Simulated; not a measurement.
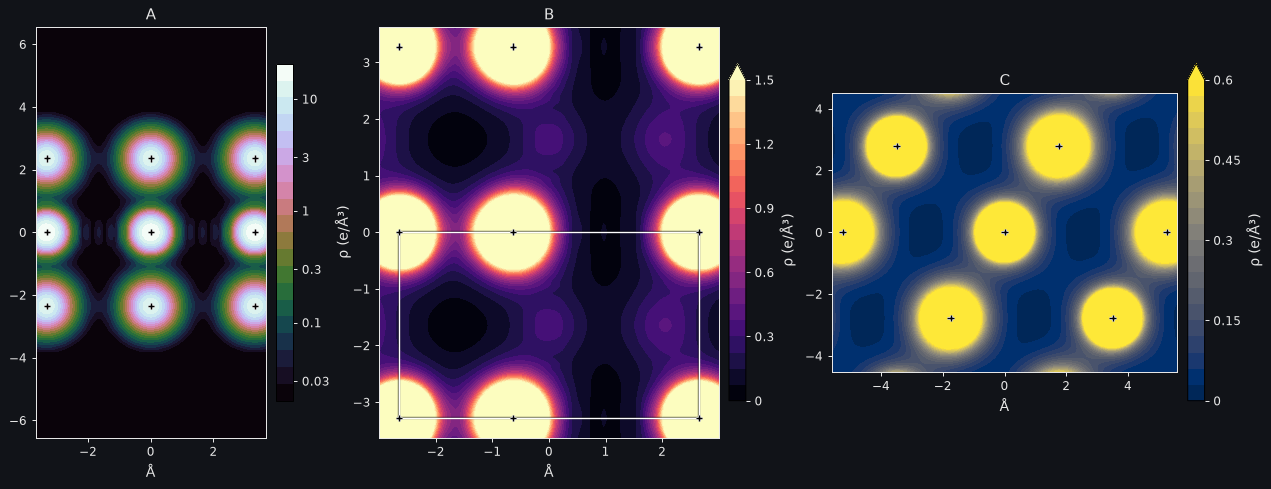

The valence electron density of 3 systems, each on a plane through atoms (crosses mark nuclei in the plane).

Method: DFT PBE, scalar-relativistic, plane waves, PAW.

System 1: SnTe, the (110) plane of the conventional cell. Space group R-3m; changed on purpose from its base cell (strained and moved within a subgroup); computed pressure about −2 GPa in this cell.

```
CELL_PARAMETERS angstrom
3.40723 -3.40723 0.00000
0.00000 3.40723 3.40723
-6.05827 -6.05827 6.05827
ATOMIC_POSITIONS crystal
Sn 0.00000 0.00000 0.00000
Sn 0.66667 0.33333 0.33333
Sn 0.33333 0.66667 0.66667
Te 0.00000 0.00000 0.50000
Te 0.33333 0.66667 0.16667
Te 0.66667 0.33333 0.83333
```

System 2: ZnO, the (11̄0) plane of the conventional cell. Space group P6₃mc; a cell that goes back to a database of computed crystals (as listed there, or changed since), not necessarily the ambient phase.

System 3: NaF (slab), the (100) plane of the calculation cell, a cut from vacuum to vacuum. 

```xyz
24
Lattice="13.2922 0.0000 0.0000 0.0000 3.3230 0.0000 0.0000 0.0000 19.0492" Properties=species:S:1:pos:R:3 pbc="T T T"
Na    0.0000    0.0000    1.4999
Na    1.6615    1.6615    3.8527
F     0.0000    0.0000    3.8438
F     1.6615    1.6615    1.4999
Na    3.3230    0.0000    1.4999
Na    4.9846    1.6615    3.8527
F     3.3230    0.0000    3.8438
F     4.9846    1.6615    1.4999
Na    6.6461    0.0000    1.4999
Na    8.3076    1.6615    3.8527
F     6.6461    0.0000    3.8438
F     8.3076    1.6615    1.4999
Na    9.9691    0.0000    1.4999
Na   11.6306    1.6615    3.8527
F     9.9691    0.0000    3.8438
F    11.6306    1.6615    1.4999
Na    0.0000    0.0000    6.1838
F     1.6615    1.6615    6.2097
Na    3.3230    0.0000    6.1838
F     4.9846    1.6615    6.2097
Na    6.6461    0.0000    6.1838
F     8.3076    1.6615    6.2097
Na    9.9691    0.0000    6.1838
F    11.6306    1.6615    6.2097
```

Match each panel to its system.

Answer. Panel A is system 3, NaF: the plane holds Na and F. Na–F (2.35 Å): the density is about 0.13 e/Å³ at the midpoint. Panel B is system 2, ZnO: the plane holds Zn and O. Zn–O (2.01 Å): ρ is about 0.55 e/Å³ halfway. Panel C is system 1, SnTe: the plane holds Sn and Te. Sn–Te (3.29 Å): ρ at the midpoint is about 0.18 e/Å³.

Wall times: PBE single point (2 atoms), 9.6 s on one thread of Arm Neoverse V2; PBE cell relaxation (4 atoms), 13 s on 4 threads of Arm Neoverse V1; PBE relaxation (24 atoms), 92 s on 4 threads of Arm Neoverse V2. Launch command of the longest: `dft run input.yaml --threads 4 --pin off --max-ram 9216MiB --backend cpu --events-out ev --progress --plain --runs-dir out`. Each time covers all that its run computed. The hosts were shared, so the times are rough. The program was a development build.
